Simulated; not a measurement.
# From W to Sb

System: W (Im-3m, 1 atom in the cell).
Method of the first run: DFT PBEsol, scalar-relativistic, plane waves, PAW, no spin polarisation.
System of the second run: Sb (1 atom in the cell).

On the first run: The structure was made by swapping elements on the sites of another compound; it need not be a known phase. On the second run: The structure was made by swapping elements on the sites of another compound; it need not be a known phase. It belongs to a series of runs on one base structure; here: Mo -> Sb on all its sites, cell and atoms relaxed. Text and figures count atoms from 1; the logs count them from 0 in places.

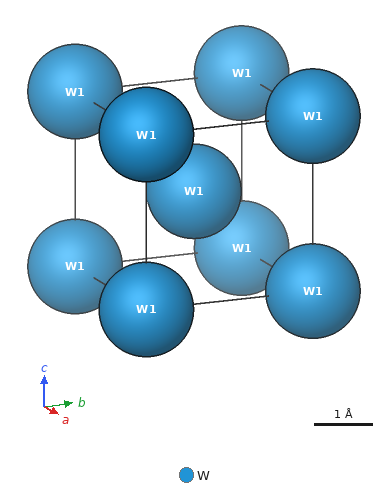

Figure 1. The structure as given in the input (spheres-only view of the cell 2 times as large as that of the calculation, set on its symmetry axes, seen slightly off an axis; atoms are numbered from 1 in the order of the input).

**Input, the first run**
```yaml
crystal:
  lattice:
    - [-1.5784341933, 1.5784341933, 1.5784341933]
    - [1.5784341933, -1.5784341933, 1.5784341933]
    - [1.5784341933, 1.5784341933, -1.5784341933]
  atoms:
    - { symbol: W, position: [0.0, 0.0, 0.0] }
basis:
  ecutwfc: 420
kpoints:
  mp_grid: { grid: [18, 18, 18] }
hamiltonian:
  xc: pbesol
scf:
  occupations: { method: gaussian, width: 0.1 }
output:
  forces: true
  stress: true
  eigenvalues: true
relax:
  adjacent_minimum: "off"
  f_tol: 0.01
  max_steps: 60
  cell: { stress_tol: 0.1 }
```

Command:
```bash
dft run input.yaml --threads 1 --pin off --max-ram 2560MiB --backend cpu --events-out ev --progress --plain --runs-dir out
```

Hardware: 1 thread of Arm Neoverse V1, 24 GiB of memory available, shared host.

**Output, shortened to warnings, some set-up lines, iterations and results (the first run)**
```
Basis set: ecut = 420 eV, 321 PW (Γ), exchange–correlation on 40×40×40 points (8 copies of the dense FFT grid, shifted against one another)
Symmetry: 48 space group operations
k-points: 195 of 5832
Initial density: superposition of atomic densities (neutral atoms: chi_scale 0, normalization atom), corrected by the library's trained network
[...]
SCF iter   1: F=—  HF=-10256.562647 eV  |F-HF|=—  |Δ(HF+E_count)|=         —  Δρ=1.90e-3  dr2=1.09e-4  ethr=1.77e-3  ⟨swp⟩=5.0  Hψ=11271  notcnv=0
SCF iter   2: F=—  HF=-10256.562463 eV  |F-HF|=—  |Δ(HF+E_count)|=   1.84e-4  Δρ=1.01e-3  dr2=3.56e-5  ethr=7.76e-7  ⟨swp⟩=2.1  Hψ=4843  notcnv=0
SCF iter   3: F=—  HF=-10256.562506 eV  |F-HF|=—  |Δ(HF+E_count)|=   4.30e-5  Δρ=2.93e-4  dr2=1.19e-5  ethr=2.55e-7  ⟨swp⟩=2.0  Hψ=3296  notcnv=0
SCF iter   4: F=—  HF=-10256.562501 eV  |F-HF|=—  |Δ(HF+E_count)|=   5.26e-6  Δρ=9.44e-5  dr2=1.14e-6  ethr=8.50e-8  ⟨swp⟩=2.9  Hψ=3394  notcnv=0
SCF iter   5: F=-10256.562500 eV  HF=-10256.562500 eV  |F-HF|=7.27e-8  |Δ(HF+E_count)|=   5.20e-7  Δρ=2.76e-5  dr2=8.62e-8  ethr=8.18e-9  ⟨swp⟩=3.0  Hψ=3560  notcnv=0
[... 15 lines ...]
SCF iter   1: F=—  HF=-10256.562590 eV  |F-HF|=—  |Δ(HF+E_count)|=         —  Δρ=6.38e-6  dr2=9.48e-10  ethr=4.64e-8  ⟨swp⟩=3.0  Hψ=17421  notcnv=0
SCF iter   2: F=—  HF=-10256.562590 eV  |F-HF|=—  |Δ(HF+E_count)|=   7.81e-7  Δρ=2.93e-6  dr2=1.71e-10  ethr=6.77e-12  ⟨swp⟩=3.0  Hψ=3838  notcnv=0
SCF iter   3: F=-10256.562590 eV  HF=-10256.562590 eV  |F-HF|=1.82e-12  |Δ(HF+E_count)|=  4.37e-11  Δρ=3.61e-7  dr2=2.59e-12  ethr=1.00e-12  ⟨swp⟩=5.1  Hψ=9008  notcnv=0
SCF 4 converged in 3 iterations: F = -10256.562590 eV  dr2 = 2.59e-12
relax step   4: F+E_penalty+E_count = -10256.56259030 eV  Δ(F+E_penalty+E_count) = +1.533e-5 eV  max|allowed force component| = 0.000e0 eV/Å  Δτ_max = 0.0000 Å  P = -0.008 …
basis re-selected at this cell: Δ(F+E_penalty+E_count) = +1.533e-5 eV, ΔP = +0.000 GPa vs the last step (what re-selecting the basis moved, of the pressure what is left beyond the Pulay correction that the steps carried, after the strain that the cell walked since its last selection, with what the …
SCF converged after 3 iterations
Free energy (F): -10256.562590 eV
Harris-Foulkes:  -10256.562590 eV  (|F-HF|=1.82e-12)
Internal energy: -10256.559164 eV  (E = F + TS)
E sigma→0 (E₀):  -10256.560877 eV
Entropy (-TS):   -0.003426 eV (-3.426 meV/atom)
Fermi energy:    22.699277 eV
--- Per-component energies (eV) ---
  E_band       = -80.054163
  E_kinetic    = 450.739321
  E_local      = -594.170825  (includes V_loc(G=0)·N_el)
  E_nonlocal   = 3.032846
  E_hartree    = 213.201166
  E_xc         = -265.431886
  E_vxc        = -238.907062  (∫ρ·V_xc dr)
  E_paw        = -8436.079850  (= ΣΔE_a)
  E_vpaw       = -127.150709  (= ΣTr[D̂ρ^β])
  E_aug_tail   = -0.000058  (compensation charges beyond the density's cutoff)
  E_ewald      = -1628.071670
  E_core_change = 0.221792  (= ΣΔE_core)
  E_smearing   = -0.003426  (= −TS)
  E_closure    = 0.000000  (closes the sum)
  Σ components = -10256.562590   (vs F -10256.562590, Δ=0.00e0)
--- Forces (eV/Å), atoms counted from 1 ---
  atom   1  W     -0.00000000     0.00000000     0.00000000
  max |Σ_I F_I| component: 1.48e-31 eV/Å
--- Stress (GPa, compression-positive) ---
       -0.008200       0.000000       0.000000
        0.000000      -0.008200      -0.000000
        0.000000      -0.000000      -0.008200
  P = ⅓ Tr σ = -0.0082 GPa (-0.082 kbar)
--- Relaxed structure (3 steps of the walk, 2 accepted, 1 SCFs on fresh bases) ---
  F+E_penalty+E_count = -10256.56259030 eV   max|allowed force component| = 0.000e0 eV/Å   (the final SCF, on the basis selected at the relaxed cell)
  cell:  # Å, volume = 15.6932 Å³
    - [-1.5771909496515386, 1.5771909496515386, 1.5771909496515386]
    - [1.5771909496515386, -1.5771909496515386, 1.5771909496515386]
    - [1.5771909496515386, 1.5771909496515386, -1.5771909496515386]
  atoms:
    - { symbol: W, position: [0.0, 0.0, 0.0] }
```

The input of the second run differs as follows (lines with − go, lines with + come):
```diff
-    - [-1.5784341933, 1.5784341933, 1.5784341933]
-    - [1.5784341933, -1.5784341933, 1.5784341933]
-    - [1.5784341933, 1.5784341933, -1.5784341933]
+    - [-1.8713599382, 1.8713599382, 1.8713599382]
+    - [1.8713599382, -1.8713599382, 1.8713599382]
+    - [1.8713599382, 1.8713599382, -1.8713599382]
-    - { symbol: W, position: [0.0, 0.0, 0.0] }
+    - { symbol: Sb, position: [0.0, 0.0, 0.0] }
-  mp_grid: { grid: [18, 18, 18] }
+  mp_grid: { grid: [16, 16, 16] }
```

How does the second run compare with the first run?

The total energies belong to different systems, so their difference says nothing on which is more stable or more accurate. The volume per atom goes from 15.69 to 25.93 Å³. The SCF takes 18 iterations over all geometry steps against 17. The irreducible k-points go from 195 to 145.

**Output, shortened to warnings, some set-up lines, iterations and results (the second run)**
```
Basis set: ecut = 420 eV, 531 PW (Γ), exchange–correlation on 48×48×48 points (8 copies of the dense FFT grid, shifted against one another)
Symmetry: 48 space group operations
k-points: 145 of 4096
Initial density: superposition of atomic densities (neutral atoms: chi_scale 0, normalization atom), corrected by the library's trained network
[...]
SCF iter   1: F=—  HF=-6407.907981 eV  |F-HF|=—  |Δ(HF+E_count)|=         —  Δρ=2.44e-3  dr2=6.98e-4  ethr=1.77e-3  ⟨swp⟩=5.1  Hψ=10146  notcnv=0
SCF iter   2: F=—  HF=-6407.907055 eV  |F-HF|=—  |Δ(HF+E_count)|=   9.26e-4  Δρ=1.49e-3  dr2=3.15e-4  ethr=4.66e-6  ⟨swp⟩=2.3  Hψ=3505  notcnv=0
SCF iter   3: F=—  HF=-6407.906987 eV  |F-HF|=—  |Δ(HF+E_count)|=   6.79e-5  Δρ=5.32e-4  dr2=3.76e-5  ethr=2.10e-6  ⟨swp⟩=2.0  Hψ=2762  notcnv=0
SCF iter   4: F=—  HF=-6407.906942 eV  |F-HF|=—  |Δ(HF+E_count)|=   4.47e-5  Δρ=7.34e-5  dr2=1.22e-6  ethr=2.51e-7  ⟨swp⟩=2.0  Hψ=2762  notcnv=0
SCF iter   5: F=—  HF=-6407.906942 eV  |F-HF|=—  |Δ(HF+E_count)|=   3.03e-7  Δρ=4.94e-5  dr2=7.51e-7  ethr=8.16e-9  ⟨swp⟩=2.0  Hψ=2720  notcnv=0
[... 16 lines ...]
SCF iter   3: F=—  HF=-6407.907570 eV  |F-HF|=—  |Δ(HF+E_count)|=   3.05e-9  Δρ=1.07e-6  dr2=2.21e-10  ethr=1.86e-11  ⟨swp⟩=2.0  Hψ=2595  notcnv=0
SCF iter   4: F=—  HF=-6407.907570 eV  |F-HF|=—  |Δ(HF+E_count)|=  8.00e-11  Δρ=6.08e-7  dr2=5.79e-11  ethr=1.00e-12  ⟨swp⟩=5.9  Hψ=6803  notcnv=0
SCF iter   5: F=-6407.907570 eV  HF=-6407.907570 eV  |F-HF|=3.64e-12  |Δ(HF+E_count)|=  9.09e-12  Δρ=9.60e-8  dr2=1.32e-12  ethr=1.00e-12  ⟨swp⟩=4.2  Hψ=4991  notcnv=0
SCF 4 converged in 5 iterations: F = -6407.907570 eV  dr2 = 1.32e-12
relax step   4: F+E_penalty+E_count = -6407.90756975 eV  Δ(F+E_penalty+E_count) = +7.344e-5 eV  max|allowed force component| = 0.000e0 eV/Å  Δτ_max = 0.0000 Å  P = -0.005 GPa …
basis re-selected at this cell: Δ(F+E_penalty+E_count) = +7.344e-5 eV, ΔP = +0.002 GPa vs the last step (what re-selecting the basis moved, of the pressure what is left beyond the Pulay correction that the steps carried, after the strain that the cell walked since its last selection, with what the …
SCF converged after 5 iterations
Free energy (F): -6407.907570 eV
Harris-Foulkes:  -6407.907570 eV  (|F-HF|=3.64e-12)
Internal energy: -6407.904128 eV  (E = F + TS)
E sigma→0 (E₀):  -6407.905849 eV
Entropy (-TS):   -0.003442 eV (-3.442 meV/atom)
Fermi energy:    12.007232 eV
--- Per-component energies (eV) ---
  E_band       = -137.198661
  E_kinetic    = 207.574993
  E_local      = -1405.003286  (includes V_loc(G=0)·N_el)
  E_nonlocal   = 363.586851
  E_hartree    = 643.290813
  E_xc         = -137.920380
  E_vxc        = -97.158454  (∫ρ·V_xc dr)
  E_paw        = -4498.951938  (= ΣΔE_a)
  E_vpaw       = -492.780367  (= ΣTr[D̂ρ^β])
  E_aug_tail   = -0.000002  (compensation charges beyond the density's cutoff)
  E_ewald      = -1580.813037
  E_core_change = 0.331857  (= ΣΔE_core)
  E_smearing   = -0.003442  (= −TS)
  E_closure    = 0.000000  (closes the sum)
  Σ components = -6407.907570   (vs F -6407.907570, Δ=0.00e0)
--- Forces (eV/Å), atoms counted from 1 ---
  atom   1  Sb     0.00000000    -0.00000000    -0.00000000
  max |Σ_I F_I| component: 2.88e-31 eV/Å
--- Stress (GPa, compression-positive) ---
       -0.005110      -0.000000       0.000000
        0.000000      -0.005110      -0.000000
        0.000000      -0.000000      -0.005110
  P = ⅓ Tr σ = -0.0051 GPa (-0.051 kbar)
--- Relaxed structure (3 steps of the walk, 3 accepted, 1 SCFs on fresh bases) ---
  F+E_penalty+E_count = -6407.90756975 eV   max|allowed force component| = 0.000e0 eV/Å   (the final SCF, on the basis selected at the relaxed cell)
  cell:  # Å, volume = 25.9341 Å³
    - [-1.8646775126088415, 1.8646775126088415, 1.8646775126088415]
    - [1.8646775126088415, -1.8646775126088415, 1.8646775126088415]
    - [1.8646775126088415, 1.8646775126088415, -1.8646775126088415]
  atoms:
    - { symbol: Sb, position: [0.0, 0.0, 0.0] }
```

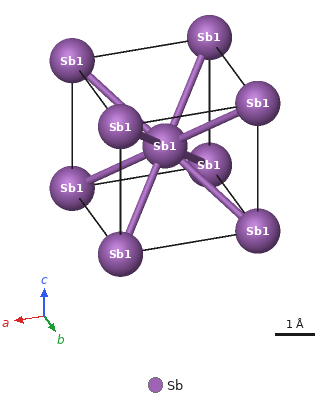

Figure 2. The input structure of the second run (ball-and-stick view of the cell 2 times as large as that of the calculation, set on its symmetry axes, seen at an oblique angle; atoms are numbered from 1 in the order of the input).

**The two runs side by side**

| quantity | the first run | the second run |
| --- | --- | --- |
| outcome | converged | converged |
| free energy per atom (eV) | −10256.5626 | −6407.9076 |
| energy per atom, smearing taken to zero (eV) | −10256.5609 | −6407.9058 |
| gap on the mesh (eV) | 0.00 | 0.00 |
| pressure (GPa) | −0.01 | −0.01 |
| volume per atom (Å³) | 15.69 | 25.93 |
| largest force (eV/Å) | 0.000 | 0.000 |
| SCF iterations | 17 | 18 |
| irreducible k-points | 195 | 145 |
| wall time (shared host) | 9.1 s | 12 s |

For the first run: Spin–orbit coupling is left out, which matters for W.
